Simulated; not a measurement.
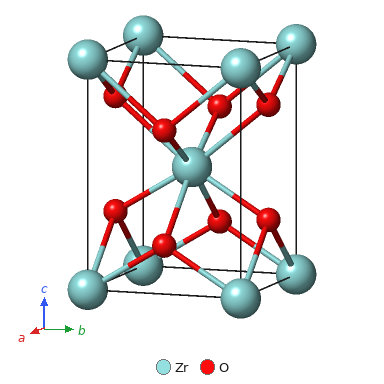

System: ZrO₂, space group P4_2/nmc (No. 137). The picture shows the conventional cell.

Starting cell:
```cif
data_structure
_symmetry_space_group_name_H-M 'P 1'
_symmetry_Int_Tables_number 1
_cell_length_a 3.5477
_cell_length_b 3.5477
_cell_length_c 5.0830
_cell_angle_alpha 90.000
_cell_angle_beta 90.000
_cell_angle_gamma 90.000
_cell_volume 63.98
loop_
_atom_site_label
_atom_site_type_symbol
_atom_site_fract_x
_atom_site_fract_y
_atom_site_fract_z
_atom_site_occupancy
Zr1 Zr 0.00000 0.00000 0.00000 1
Zr2 Zr 0.50000 0.50000 0.50000 1
O1 O 0.00000 0.50000 0.21082 1
O2 O 0.00000 0.50000 0.71082 1
O3 O 0.50000 0.00000 0.28918 1
O4 O 0.50000 0.00000 0.78918 1
```

Method: harmonic phonon frequencies at the zone centre with atoms at rest in the given cell, without the long-range term of polar modes, the three translations left out, imaginary frequencies are negative; plane waves with PAW datasets, Γ-centred k mesh. Level: PBEsol, no spin polarisation.

wave cutoff 420 eV; k mesh 6×6×6; occupations fixed; pressure 8 GPa; phonon method linear response.

Describe the result: the zone-centre optical phonon frequencies (the three acoustic modes are left out).

No frequency is imaginary, so the structure is stable to these displacements (zone-boundary modes weren't tested here). The highest mode lies at 676.2 cm⁻¹ (without the field of polar modes). The optical modes lie at 147.4 (×2), 167.6 (×2), 253.7, 333.9, 338.7, 442.8 (×2), 479.6 (×2), 606.7, 656.2 (×2), 676.2 cm⁻¹.

```json
{"frequency (cm⁻¹)": "147.4"}
{"frequency (cm⁻¹)": "147.4"}
{"frequency (cm⁻¹)": "167.6"}
{"frequency (cm⁻¹)": "167.6"}
{"frequency (cm⁻¹)": "253.7"}
{"frequency (cm⁻¹)": "333.9"}
{"frequency (cm⁻¹)": "338.7"}
{"frequency (cm⁻¹)": "442.8"}
{"frequency (cm⁻¹)": "442.8"}
{"frequency (cm⁻¹)": "479.6"}
{"frequency (cm⁻¹)": "479.6"}
{"frequency (cm⁻¹)": "606.7"}
{"frequency (cm⁻¹)": "656.2"}
{"frequency (cm⁻¹)": "656.2"}
{"frequency (cm⁻¹)": "676.2"}
```

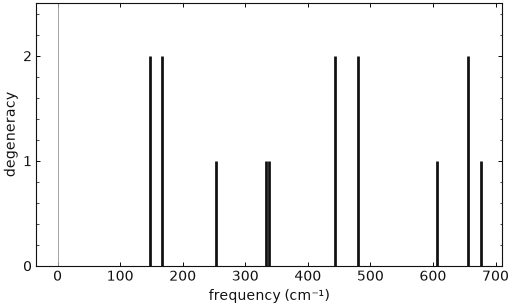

Time and hardware: the PBEsol phonon run behind this needed 70 s on one thread of AMD EPYC 9R45 (Zen 5), with a peak memory of 1.3 GiB. The command was `dft run input.yaml --threads 1 --pin off --max-ram 3072MiB --backend cpu --events-out ev --progress --plain --runs-dir out`. The host was shared, so the time is rough. The program was a development build.
